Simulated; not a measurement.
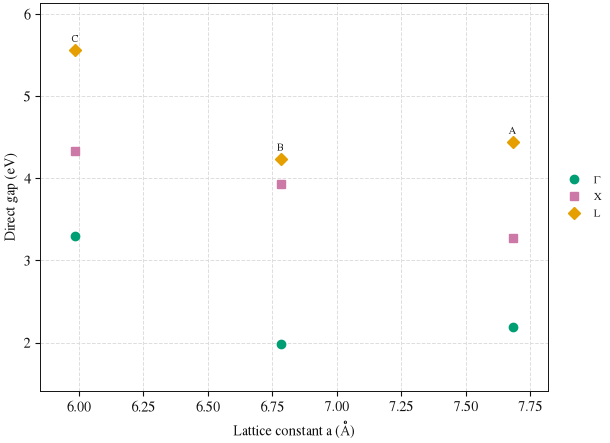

Direct gap at each named k point, for three antifluorite-type crystals against the lattice constant, each in a cell relaxed with r2SCAN. All by the program with PBE, with spin-orbit coupling, no moments; potentials: built-in PAW set.

Question: Which letter is which compound? They are Li2Se, K2Se and Na2Se.

Answer: A is K2Se; B is Na2Se; C is Li2Se.

Question: How does the value at Γ change from Li to K?

Answer: Li2Se 3.29, Na2Se 1.98 and K2Se 2.19 eV: it doesn't move in one direction down the group.

```csv
compound,a (Å),k mesh,Γ (eV),X (eV),L (eV),smallest gap found (eV)
Li2Se,5.987,8×8×8,3.29,4.33,5.56,2.85
Na2Se,6.782,6×6×6,1.98,3.93,4.24,1.98
K2Se,7.681,6×6×6,2.19,3.28,4.44,2.05
```

LDA, GGA and most meta-GGA functionals understate gaps. In Li2Se and K2Se the smallest gap is indirect or lies off these points.

Timing: 3 timed runs behind this (inputs of 3 atoms) took 6.4 to 18 s of wall time each, on 2 threads of Arm Neoverse N1 or Arm Neoverse V1 (where recorded). Some hosts were shared with other jobs. The program was a development build.
